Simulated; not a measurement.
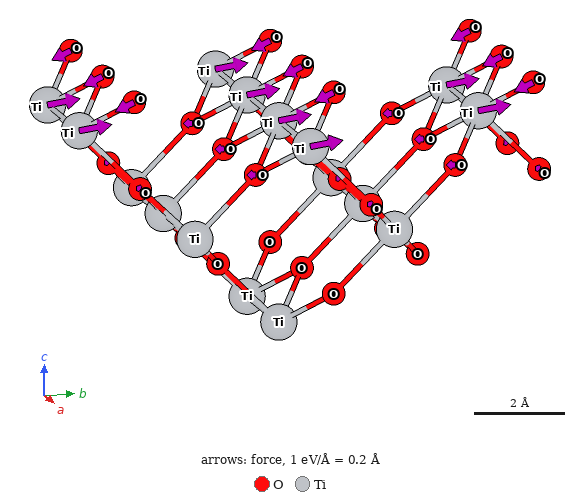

Starting geometry of a slab of composition TiO2 (cut from the P4_2/mnm phase) with the computed forces as purple arrows. A ball-and-stick model of the atoms within 5.8 Å of the atom that moves most (axes of the 3 × 2 repeat of the cell, outlined in the plane, without the vacuum (origin shifted)), seen slightly off an axis.

Case: clean slab, lower half held. The slab is the (1 0 0) face of TiO2. 7 atoms are held fixed.

Theory: DFT PBEsol, scalar-relativistic, plane waves, PAW.

Input file:
```yaml
crystal:
  lattice:
    - [2.9389939955, 0.0, 0.0]
    - [0.0, 4.5912476256, 0.0]
    - [0.0, 0.0, 27.9782355646]
  atoms:
    - { symbol: O, position: [0.0, 0.304438743, 0.3038075786] }
    - { symbol: Ti, position: [0.5, 0.5, 0.3358993148] }
    - { symbol: O, position: [0.0, 0.695561257, 0.3679910511] }
    - { symbol: O, position: [0.5, 0.195561257, 0.3858579212] }
    - { symbol: Ti, position: [0.0, 0.0, 0.4179496574] }
    - { symbol: O, position: [0.5, 0.804438743, 0.4500413937] }
    - { symbol: O, position: [0.0, 0.304438743, 0.4679082637] }
    - { symbol: Ti, position: [0.5, 0.5, 0.5] }
    - { symbol: O, position: [0.0, 0.695561257, 0.5320917363] }
    - { symbol: O, position: [0.5, 0.195561257, 0.5499586063] }
    - { symbol: Ti, position: [0.0, 0.0, 0.5820503426] }
    - { symbol: O, position: [0.5, 0.804438743, 0.6141420788] }
    - { symbol: O, position: [0.0, 0.304438743, 0.6320089489] }
    - { symbol: Ti, position: [0.5, 0.5, 0.6641006852] }
    - { symbol: O, position: [0.0, 0.695561257, 0.6961924214] }
basis:
  ecutwfc: 420
kpoints:
  mp_grid: { grid: [9, 6, 1] }
hamiltonian:
  xc: pbesol
scf:
  occupations: { method: gaussian, width: 0.05 }
output:
  forces: true
  eigenvalues: true
  write_density: true
  write_potential: true
  elf: true
  volumetric_format: npy
relax:
  adjacent_minimum: "off"
  f_tol: 0.03
  max_steps: 70
  constraints: [{ sites: [0, 1, 2, 3, 4, 5, 6] }]
efield:
  axis: 3
  dipole_correction: true
  ramp_width: 0.04
```

Run as
```bash
dft run input.yaml --threads 2 --pin off --max-ram 5120MiB --backend cpu --events-out ev --progress --plain --runs-dir out
```

Question: Is this structure relaxed? If not, where do the atoms go?

Answer: It isn't relaxed: the largest force vector, on Ti14, is 3.87 eV/Å. The final displacements follow the starting forces only in part (cosine between the two patterns 0.67). O15 moves most: 0.31 Å at 79° to the normal (+c side). Largest moves by element: O 0.31 Å, Ti 0.11 Å. The cell stays as it was. Some distances before and after: O12–Ti14 1.977 → 1.830 Å, Ti11–O13 1.977 → 1.854 Å, Ti14–O15 1.942 → 1.834 Å, O13–Ti14 1.942 → 2.048 Å. Bond angles that change, for instance: Ti14–O15–Ti14 98.3° → 106.5°, Ti14–O13–Ti14 98.3° → 91.7°, Ti11–O12–Ti11 98.3° → 94.8°. Over 7 accepted moves (8 points after the start) the energy falls by 0.670 eV per cell of the calculation. The largest force component left free by the constraints goes from 3.8 to 0.0093 eV/Å. The line search rejected the trial step at point 5 of the run, counted from 0. Cost: 6.6 min on 2 threads of Arm Neoverse V1 (shared host), peak memory 0.85 GiB.
